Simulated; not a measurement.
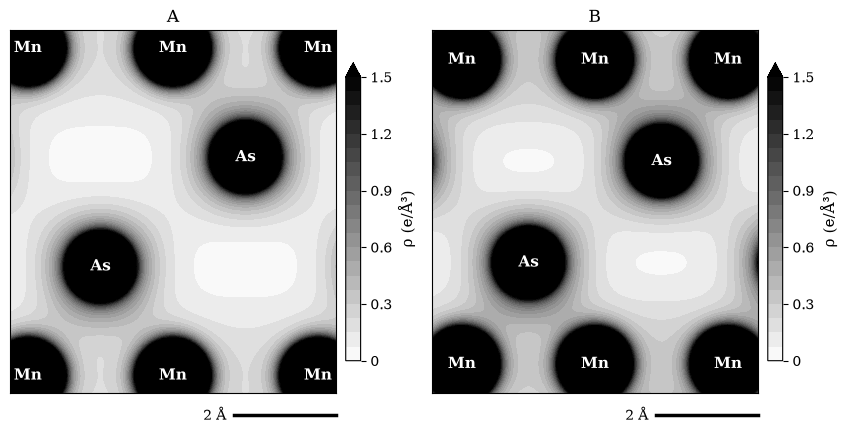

MnAs. The valence pseudo-density of two cells that differ in size and shape, on the (110) plane of each (indices in the axes of the calculation cell), at one length scale and on one colour scale; one has 13.4 and the other 17.0 Å³ an atom.

Space group P6₃/mmc; spin-polarised.

These are results of an electronic-structure code, DFT PBEsol, scalar-relativistic, plane waves, PAW, not measurements.

In a PAW calculation such maps are meaningful between the atoms, not at the nuclei.

Which is the denser cell? Describe the effect of the change.

Answer. Panel B is the smaller cell, by 21 % in volume. From the larger cell to the smaller, the shortest Mn–As contact goes from 2.57 to 2.38 Å, and the density at its midpoint from 0.36 to 0.5 e/Å³; the pressure goes from −9 to 12 GPa; the largest moment (Mn) goes from 3.1 to 1.9 μB.

Of two timed runs behind this (inputs of 4 atoms), the shorter took 1.8 min of wall time and the longer 4.1 min, on one thread of Intel Xeon at 2.5 GHz (Skylake/Cascade Lake). The hosts were shared, and the program was a development build.
